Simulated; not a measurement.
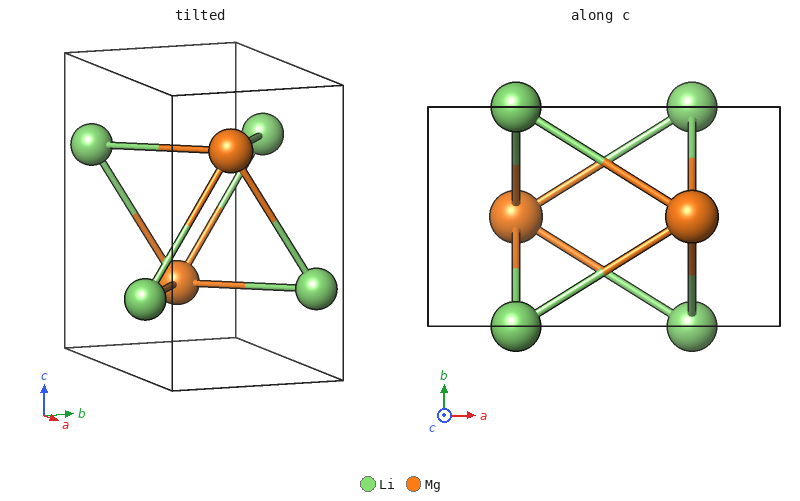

A ball-and-stick picture of a crystal structure, seen slightly off an axis and along the c axis. Atoms at the boundary of the conventional unit cell (the box) are drawn once for each face, edge or corner they touch.

LiMg, space group Pmma (No. 51), a = 5.02 Å, b = 3.13 Å, c = 5.09 Å, α = 90.00°, β = 90.00°, γ = 90.00°.

Computational set-up: DFT PBEsol, scalar-relativistic, plane waves, PAW, a basis cut at 420 eV, k-grid 8×12×8, Gaussian smearing of 0.1 eV, no spin polarisation.

Question: Classify it as metallic or gapped, with the value.

Answer: No gap: in this calculation bands cross the Fermi level.

Question: How far is the cell from zero pressure?

Answer: The computed pressure is 0.2 GPa (compressed: it would expand). The stress isn't hydrostatic: its largest component is 2.4 GPa in size.

The model was built from a structure listed in the Materials Project. The cell was then strained or its atoms displaced on purpose. It was run through an electronic-structure code as a DFT input.

Run time: the PBEsol single point behind this (4 atoms in its input) took 5.1 s of wall time on one thread (processor not recorded). Launch command: `dft run input.yaml --threads 1 --pin off --max-ram 1331MiB --backend cpu --events-out ev --progress --plain --runs-dir out`. The program was a development build.
